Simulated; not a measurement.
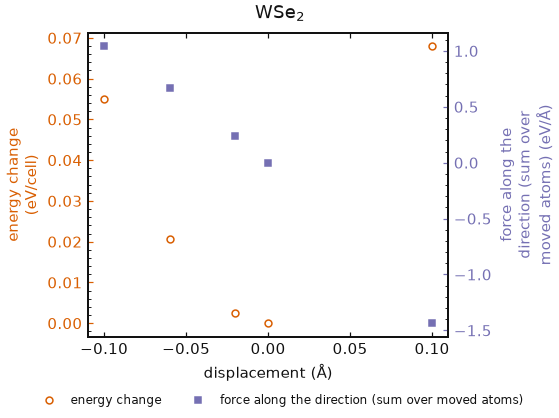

Plotted: energy change and force along the direction (sum over moved atoms) against displacement for WSe₂, space group P6_3/mmc (No. 194).

Structure:
```
CELL_PARAMETERS angstrom
3.27903 0.00000 0.00000
-1.63951 2.83972 0.00000
0.00000 0.00000 12.78861
ATOMIC_POSITIONS crystal
W 0.33333 0.66667 0.25000
W 0.66667 0.33333 0.75000
Se 0.33333 0.66667 0.61829
Se 0.66667 0.33333 0.11829
Se 0.33333 0.66667 0.88171
Se 0.66667 0.33333 0.38171
```

Calculation: one atom of a crystal moved along a line, all else fixed, by plane-wave density functional theory with PAW datasets, free energies less that of the undisturbed cell; scalar-relativistic. Level: PBE with D3(BJ), no spin polarisation.

- wave cutoff: 420 eV
- k mesh: 12×12×2
- occupations: Gaussian
- smearing width: 0.05 eV
- k shift: (0, 0, 0) (mesh steps)
- start: relaxed
- moved atom: 3
- direction: (−0.647, −0.3735, 0.6647) (Cartesian unit vector)

The points at displacement 0.04 Å and 0.08 Å are left out of the plot. What values does the calculation give there?

| displacement (Å) | energy change (eV/cell) | force along the direction (sum over moved atoms) (eV/Å) |
| --- | --- | --- |
| 0.04 | 0.0101 | −0.52 |
| 0.08 | 0.0425 | −1.11 |

Cost: 6 of the runs behind this (PBE+D3(BJ) single point; inputs of 6 atoms) needed 11 to 71 s of wall time each (median 52 s), on 1 to 2 threads of Arm Neoverse V1 or Intel Xeon at 2.7 GHz. Launch command of the longest: `dft run input.yaml --threads 1 --pin off --max-ram 2560MiB --backend cpu --events-out ev --progress --plain --runs-dir out`. The hosts were shared with other jobs. The program was a development build.
